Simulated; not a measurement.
Si7SbO16 (cell with a defect)

```
CELL_PARAMETERS angstrom
4.98175 4.98175 0.00000
4.98175 -4.98175 0.00000
0.00000 0.00000 -7.33543
ATOMIC_POSITIONS crystal
Sb 0.50000 0.00000 0.50000
Si 0.50000 0.50000 0.02925
Si 0.00000 0.50000 0.50000
Si 0.00000 0.00000 0.97075
Si 0.23007 0.23894 0.23635
Si 0.26106 0.73007 0.76365
Si 0.76993 0.76106 0.23635
Si 0.73894 0.26993 0.76365
O 0.15860 0.40456 0.37146
O 0.18113 0.92701 0.85197
O 0.72870 0.95761 0.34700
O 0.68428 0.43090 0.91310
O 0.42701 0.31887 0.14803
O 0.45761 0.77130 0.65300
O 0.93090 0.81572 0.08690
O 0.90456 0.34140 0.62854
O 0.06910 0.18428 0.08690
O 0.09544 0.65860 0.62854
O 0.57299 0.68113 0.14803
O 0.54239 0.22870 0.65300
O 0.27130 0.04239 0.34700
O 0.31572 0.56910 0.91310
O 0.84140 0.59544 0.37146
O 0.81887 0.07299 0.85197
```

Spin-polarised.

All numbers below come from DFT PBEsol, scalar-relativistic, plane waves, PAW.

Q: What will maps of the valence pseudo-density and electron localisation function show?

A: Si–O (1.63 Å): ρ is about 1.2 e/Å³ halfway; the ELF peaks at about 0.85 between the atoms: a short, strongly polar bond.

Q: Does the calculation make it a metal, or give it a gap?

A: It is gapped, with a Kohn–Sham gap of 0.51 eV at the computed k-points (the band edges may lie off the mesh, which would make the gap smaller).

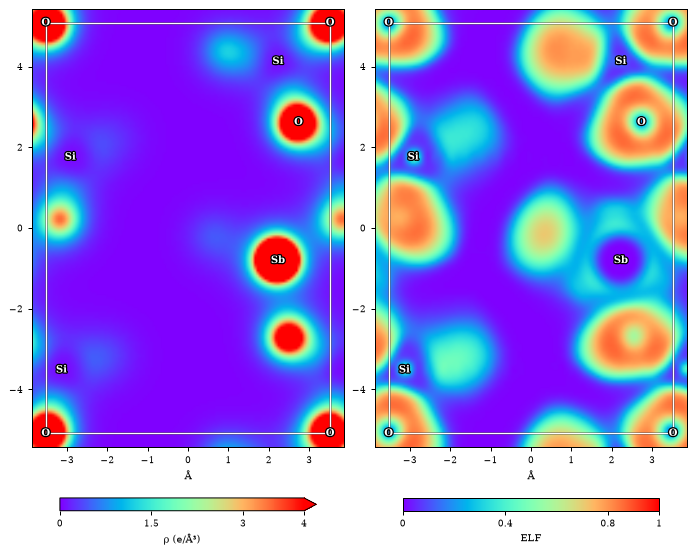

Computed valence pseudo-density and electron localisation function on the (101̄) plane of the calculation cell, in this order. Atoms just off the plane (O, 0.3 Å away) can leave unmarked features too.

Core electrons are frozen (PAW), and the valence fields are smoothed inside the atomic spheres.

Run time: the PBEsol relaxation behind this (24 atoms in its input) took 15 s on 8 threads of Arm Neoverse V1, with a peak memory of 0.64 GiB. Command: `dft run input.yaml --threads 8 --pin off --max-ram 16384MiB --backend cpu --events-out ev --progress --plain --runs-dir out`. The host was shared with other jobs. The program was a development build.
